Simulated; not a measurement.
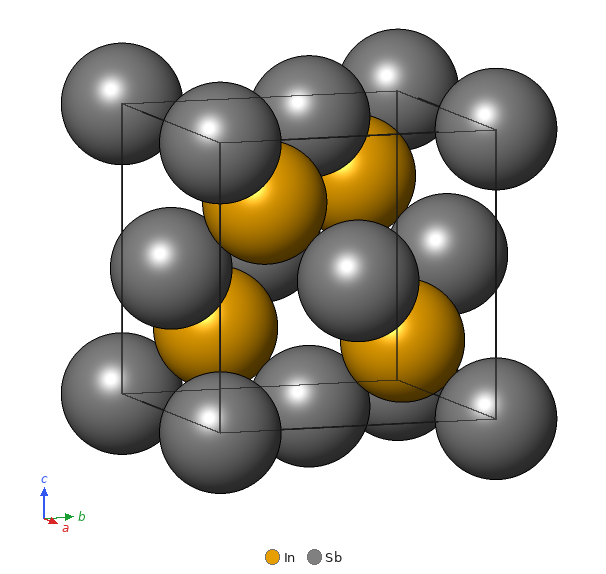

This space-filling model is shown slightly off an axis. The lines enclose the conventional unit cell; boundary atoms appear with their images. Cell: a = 6.635 Å, b = 6.635 Å, c = 6.635 Å, α = 90.00°, β = 90.00°, γ = 90.00°.

The formula is InSb. The space group is F-43m (No. 216); the lattice is face-centred cubic. Among the common structure types it is zinc blende (sphalerite type). It has 8 atoms to the cell (4 In, 4 Sb). Each In atom has four Sb in a tetrahedral arrangement at about 2.9 Å around it. Each Sb has four In in a tetrahedral arrangement at about 2.9 Å.

Provenance: a structure as deposited in the Crystallography Open Database. The picture shows the end point of a geometry optimisation with DFT PBE, scalar-relativistic, plane waves, PAW.

The PBE cell relaxation behind this (2 atoms in its input) took 7.2 min of wall time on 2 threads of AMD EPYC 7R43 (Zen 3), with a peak memory of 1 GiB. The host was shared with other jobs. The program was a development build.
